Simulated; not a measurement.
# Band-structure calculation of BaTiO₃ (part 1 of 2)

System: BaTiO₃ (Amm2, 5 atoms in the cell).
Method: DFT, PBE, PAW with the program's default frozen-core files, scalar-relativistic, no spin polarisation.

The structure derives from an entry of the Crystallography Open Database. It belongs to a series of runs on one base structure; here: PAW files in place of LAPW. Figures and captions count atoms from 1; the log counts them from 0 in places.

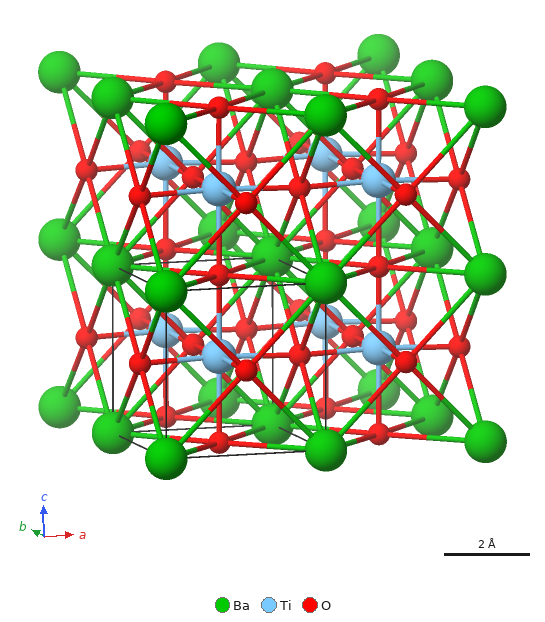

*The structure (ball-and-stick view of the cell of the calculation, repeated 2 × 2 × 2, seen slightly off an axis).*

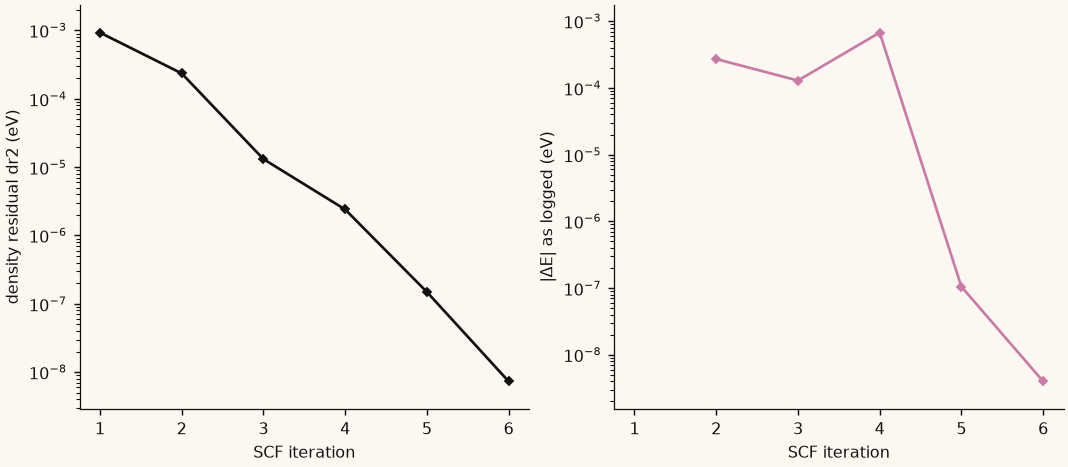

*Convergence of the self-consistent field: density residual dr2 and size of the energy change against the SCF iteration.*

The residual falls at every step.

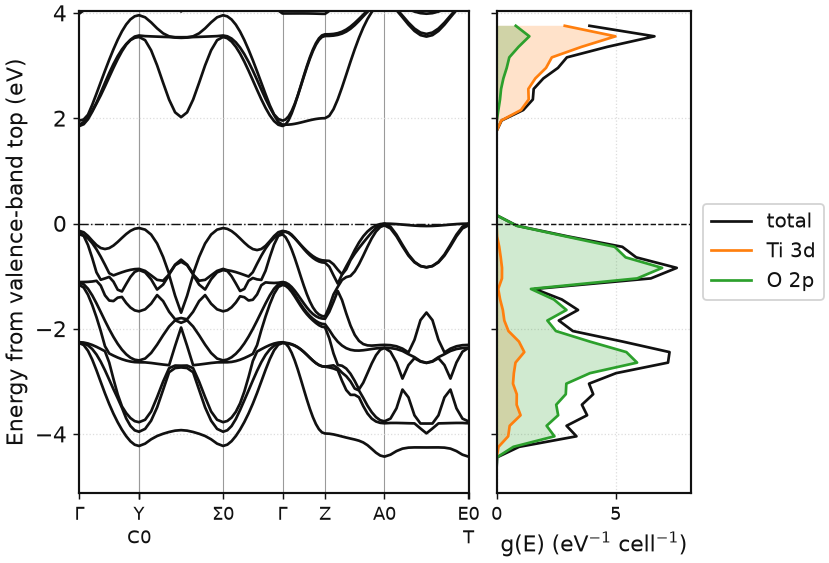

*Band structure along Γ–Y–C0–Σ0–Γ–Z–A0–E0–T and density of states (projected on Löwdin-orthogonalised atomic shells), with energies from the valence-band top.*

There is a gap of 1.86 eV on this path, indirect, from A0 to Γ.

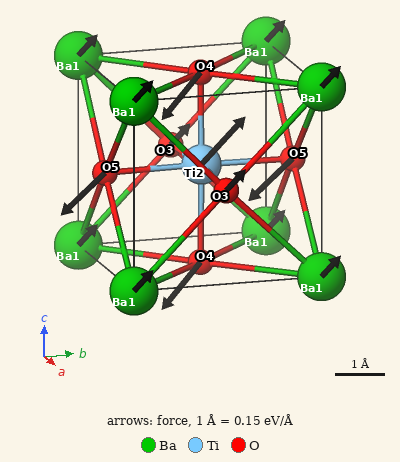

*Forces on the atoms as black arrows (ball-and-stick view of the cell of the calculation, seen slightly off an axis; atoms are numbered from 1 in the order of the input).*

The largest act on Ti2 (0.20 eV/Å); O4, O5 (0.19 eV/Å); O3 (0.09 eV/Å); Ba1 (0.09 eV/Å). The geometry is not a stationary point of this energy.

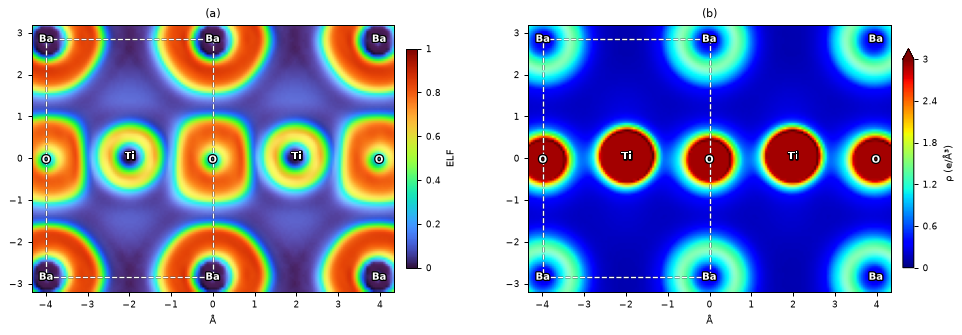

*(a) electron localisation function; (b) valence charge density (pseudo) on the (010) plane of the conventional cell.*

Atoms in the plane: Ba, Ti and O. Ba–O (2.80 Å): ρ at the midpoint is about 0.2 e/Å³; the ELF is about 0.15 at the midpoint (a contact without a shared pair). Ti–O (1.99 Å): ρ at the midpoint is about 0.64 e/Å³; the ELF is about 0.20 at the midpoint. Ba–O (2.89 Å): ρ at the midpoint is about 0.17 e/Å³; the ELF is about 0.10 at the midpoint, as expected for a contact without a shared pair. Away from the nuclei the density in this plane falls to 0.04 e/Å³ at its lowest. The strong features right at Ba and Ti lie inside the PAW spheres (semicore, d or f shells) and say nothing about bonding. The fields are those of the smooth PAW valence density.

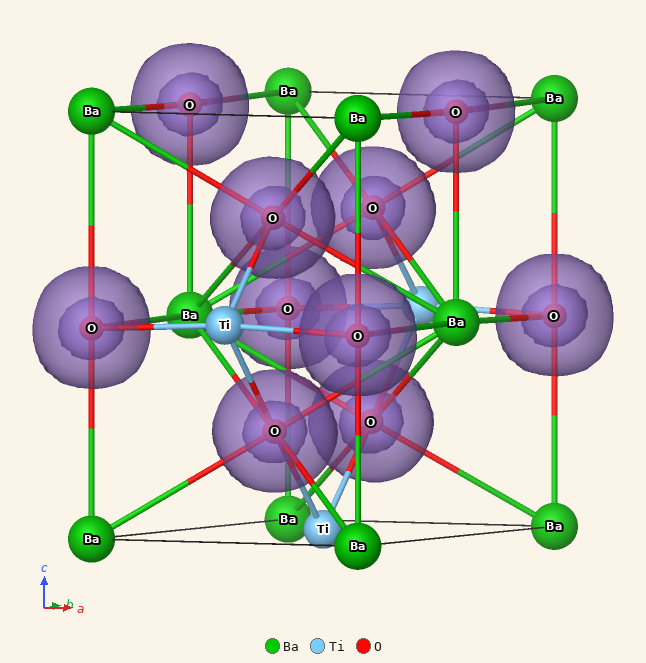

*Isosurface of the ELF at 0.75 (purple), seen at an oblique angle. Core shells and regions of very low density are left out. Sticks mark near contacts. The outline is the cell set on symmetry axes.*

Values along the shortest contacts: Ti–O (1.95 Å): the ELF is about 0.20 at the midpoint. Ba–O (2.80 Å): the ELF is about 0.15 at the midpoint (ionic bonding with no shared pair).

The input that produced these results follows, with the program's output.

The input:
```yaml
crystal:
  lattice:
    - [3.9841, 0.0, 0.0]
    - [0.0, 2.83705, 2.8458]
    - [0.0, -2.83705, 2.8458]
  atoms:
    - { symbol: Ba, position: [0.0, 0.0, 0.0] }
    - { symbol: Ti, position: [0.5, 0.5079, 0.5079] }
    - { symbol: O, position: [0.0, 0.4921, 0.4921] }
    - { symbol: O, position: [0.5, 0.50251, 0.99371] }
    - { symbol: O, position: [0.5, 0.99371, 0.50251] }
kpoints:
  mp_grid: { grid: [8, 8, 8] }
  band_path:
    path:
      - [0.0, 0.0, 0.0]
      - [0.0, 0.5, 0.5]
      - [0.0, 0.5015349898, 0.4984650102]
      - [0.0, 0.4984650102, -0.4984650102]
      - [0.0, 0.0, 0.0]
      - [0.5, 0.0, 0.0]
      - [0.5, 0.4984650102, -0.4984650102]
      - [0.5, 0.5015349898, 0.4984650102]
      - [0.5, 0.5, 0.5]
    npoints: 14
scf:
  occupations: { method: fermi_dirac, width: 0.05 }
hamiltonian:
  xc: pbe
  pseudopotentials: { kind: paw }
output:
  forces: true
  stress: true
  eigenvalues: true
  efg: { contact_densities: true }
  populations: true
  bader: true
  dos: { projected: true, de: 0.2, e_range: [-14, 8] }
  write_density: true
  write_potential: true
  elf: true
  volumetric_format: npy
```

Launch command:
```bash
dft run input.yaml --threads 2 --pin off --max-ram 6144MiB --backend cpu --events-out ev --progress --plain --runs-dir out
```

What the program printed:
```
Ba: output.efg is read without spin–orbit coupling, which moves field gradients at and beside such atoms by some per cent and up to a factor of two; PAW files take it under magnetization.noncollinear and magnetization.spin_orbit
Engine: dft, x86_64-unknown-linux-gnu
Pseudopotentials: kind: paw
Pseudopotential: Ba, paw, valence charge 10, recommended cutoff 420 eV (normal), Ba.paw
Pseudopotential: Ti, paw, valence charge 12, recommended cutoff 420 eV (normal), Ti.paw
Pseudopotential: O, paw, valence charge 6, recommended cutoff 420 eV (normal), O.paw
Functional definition: PBE
  parameter kappa = 0.804
  parameter beta = 0.06672455060314922
  exchange = pbe_x(kappa = kappa, mu = beta*pi^2/3)
  correlation = pbe_c(beta = beta)
Crystal: 5 atoms, lattice volume = 64.333 Å³
Basis set: ecut = 420 eV, 1249 PW (Γ), exchange–correlation on 54×54×54 points (8 copies of the dense FFT grid, shifted against one another)
Bands: 25, of which v1, the nominal top of the filled ones, is band 20 counted from 1 (19 counted from 0)
Symmetry: 4 space group operations
Space group: Amm2 (ITA 38), of the structure as read, at distance tolerance 4.0e-5 Å
k-points: 105 of 512 (time reversal used)
Non-local potential: Ba, projectors of the file, l = 0: 3, l = 1: 2, l = 2: 2, l = 3: 2
Non-local potential: Ti, projectors of the file, l = 0: 3, l = 1: 2, l = 2: 3, l = 3: 1
Non-local potential: O, projectors of the file, l = 0: 2, l = 1: 2, l = 2: 1
PAW form: soft (Blöchl's): semilocal exchange-correlation on the pseudo side does not see the compensation charge
PAW one-centre angular grid: Ba, 194 points (default); XC on 64 Gauss nodes
PAW one-centre angular grid: Ti, 590 points (default); XC on 64 Gauss nodes
PAW one-centre angular grid: O, 110 points (default); XC on 64 Gauss nodes
Initial density: superposition of atomic densities (neutral atoms: chi_scale 0, normalization atom), corrected by the library's trained network
Initial wavefunctions: pseudopotential atomic-orbital guess
Functional: x = pbe(κ = 0.804, μ = 0.2195149727645171), c = pbe(β = 0.06672455060314922)
SCF iter   1: F=—  HF=-10159.567885 eV  |F-HF|=—  |Δ(HF+E_count)|=         —  Δρ=1.60e-3  dr2=9.29e-4  ethr=1.77e-3  ⟨swp⟩=6.0  Hψ=13033  notcnv=0
preconditioner: auto → Resta (q_TF=auto, 2.521 Å⁻¹)  ε∞=5.9  [insulator: Δε(μ)=1.839 eV  Ē_g=11.845 eV  σ=0.050 eV  W_gap=1.00  n_scr=18 (ndim 8)  ℏωp=26.2 eV  f_vac=0.000  D(μ)=0.00/eV (n_scr^D=0)  ε∞_Penn≈5.9]
SCF iter   2: F=—  HF=-10159.568156 eV  |F-HF|=—  |Δ(HF+E_count)|=   2.71e-4  Δρ=7.75e-4  dr2=2.35e-4  ethr=2.32e-6  ⟨swp⟩=2.1  Hψ=5220  notcnv=0
SCF iter   3: F=—  HF=-10159.568286 eV  |F-HF|=—  |Δ(HF+E_count)|=   1.29e-4  Δρ=1.08e-4  dr2=1.31e-5  ethr=5.87e-7  ⟨swp⟩=2.8  Hψ=4311  notcnv=0
SCF iter   4: F=—  HF=-10159.567610 eV  |F-HF|=—  |Δ(HF+E_count)|=   6.75e-4  Δρ=5.61e-5  dr2=2.40e-6  ethr=3.28e-8  ⟨swp⟩=2.0  Hψ=4534  notcnv=0
SCF iter   5: F=—  HF=-10159.567610 eV  |F-HF|=—  |Δ(HF+E_count)|=   1.05e-7  Δρ=1.95e-5  dr2=1.49e-7  ethr=6.00e-9  ⟨swp⟩=2.7  Hψ=4716  notcnv=0
SCF iter   6: F=-10159.567610 eV  HF=-10159.567610 eV  |F-HF|=6.68e-10  |Δ(HF+E_count)|=   4.00e-9  Δρ=4.62e-6  dr2=7.33e-9  ethr=2.50e-10  ⟨swp⟩=10.9  Hψ=19540  notcnv=0
SCF 1 converged in 6 iterations: F = -10159.567610 eV  dr2 = 7.33e-9
  greatest PAW one-centre occupation: 0.999 electrons in one spin orbital (limit 2), on the Ti atom at site 1 (counted from 0), in its partial waves of l = 0
NSCF: frozen V_eff on 113 k-points
SCF converged after 6 iterations
Free energy (F): -10159.567610 eV
Harris-Foulkes:  -10159.567610 eV  (|F-HF|=6.68e-10)
Internal energy: -10159.567610 eV  (E = F + TS)
E sigma→0 (E₀):  -10159.567610 eV
Fermi energy:    11.218074 eV
--- Per-component energies (eV) ---
  E_band       = -141.909107
  E_kinetic    = 969.821200
  E_local      = -2100.615370  (includes V_loc(G=0)·N_el)
  E_nonlocal   = 203.468671
  E_hartree    = 820.180577
  E_xc         = -491.472681
  E_vxc        = -546.146360  (∫ρ·V_xc dr)
  E_paw        = -6744.450237  (= ΣΔE_a)
  E_vpaw       = -308.806917  (= ΣTr[D̂ρ^β])
  E_aug_tail   = 0.007408  (compensation charges beyond the density's cutoff)
  E_ewald      = -2816.507178
  E_smearing   = -0.000000  (= −TS)
  E_closure    = 0.000000  (closes the sum)
  Σ components = -10159.567610   (vs F -10159.567610, Δ=0.00e0)
--- Forces (eV/Å), atoms counted from 1 ---
  atom   1  Ba    -0.00000000     0.00000000     0.08853209
  atom   2  Ti    -0.00000000     0.00000000     0.20108824
  atom   3  O     -0.00000000     0.00000000     0.09003047
  atom   4  O     -0.00000000     0.01256590    -0.18982614
  atom   5  O     -0.00000000    -0.01256590    -0.18982614
  max |Σ_I F_I| component: 1.48e-6 eV/Å
--- Stress (GPa, compression-positive) ---
        2.600603       0.000000       0.000000
        0.000000       1.934995      -0.000000
        0.000000      -0.000000       1.229115
  P = ⅓ Tr σ = 1.9216 GPa (19.216 kbar)
--- PAW observables at the nuclei: V_zz in 10²¹ V/m², potentials from the cell's mean, atoms counted from 1 ---
  atom   1  Ba V_zz =    -0.133753   η = 0.2446   by run symmetry: allowed
            electrostatic potential = -9627.882028 V   contact ρ = 2065457.694842 e/Å³
  atom   2  Ti V_zz =    -0.634833   η = 0.0713   by run symmetry: allowed
            electrostatic potential = -2530.063292 V   contact ρ = 56790.990786 e/Å³
  atom   3  O  V_zz =    +2.518078   η = 0.0342   by run symmetry: allowed
            electrostatic potential = -628.014766 V   contact ρ = 2157.413531 e/Å³
  atom   4  O  V_zz =    +2.566111   η = 0.0541   by run symmetry: allowed
            electrostatic potential = -628.017507 V   contact ρ = 2157.447555 e/Å³
  atom   5  O  V_zz =    +2.566111   η = 0.0541   by run symmetry: allowed
            electrostatic potential = -628.017507 V   contact ρ = 2157.447555 e/Å³
```

Run time: the run behind this (5 atoms in its input) took 25 s on 2 threads of Intel Xeon 6975P-C (Granite Rapids), with a peak memory of 0.58 GiB. The host was shared with other jobs. The program was a development build.
